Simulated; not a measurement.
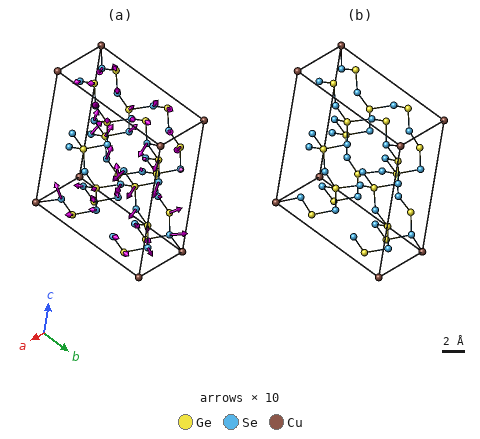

The structure of a defect cell of composition CuGe16Se32 before (left) and after (right) a relaxation, at one scale. The purple arrows give the displacements, magnified 10 times.

The picture is a ball-and-stick view of the cell of the calculation, seen slightly off an axis.

Case: Cu interstitial, charge +0, atoms relaxed at the host's cell.

All numbers below come from DFT PBE, scalar-relativistic, plane waves, PAW. Settings: plane-wave cutoff 420 eV; k-point mesh 2 × 2 × 2; occupations gaussian; smearing width 0.01 eV; collinear spin; atoms relaxed in a fixed cell; force threshold 0.025 eV/Å; at most 45 steps.

Describe what moved and what it gained.

The run was cut off at its time limit before it had confirmed the relaxation, so the last structure need not be the relaxed one. After 4 geometry steps the energy has fallen by 0.263 eV per cell of the calculation. The largest force component goes from 0.69 to 0.031 eV/Å. The largest moves, 0.18 Å, are those of Se atoms. By element the largest moves are Se 0.18 Å, Ge 0.15 Å. Cu stays in place. The cell stays as it was. Among the contacts that change: Ge–Se 2.401 → 2.495 Å, Cu–Se 2.523 → 2.479 Å, Ge–Se 2.401 → 2.443 Å, Ge–Se 2.401 → 2.421 Å. Bond angles that change, for instance: Se–Cu–Se 122.9° → 115.6°, Ge–Se–Cu 121.2° → 115.3°, Se–Cu–Se 103.2° → 106.5°. The program noted that the starting moments weren't kept. The run took 24 min on 4 threads of Arm Neoverse V1 (shared host), peak memory 8 GiB.
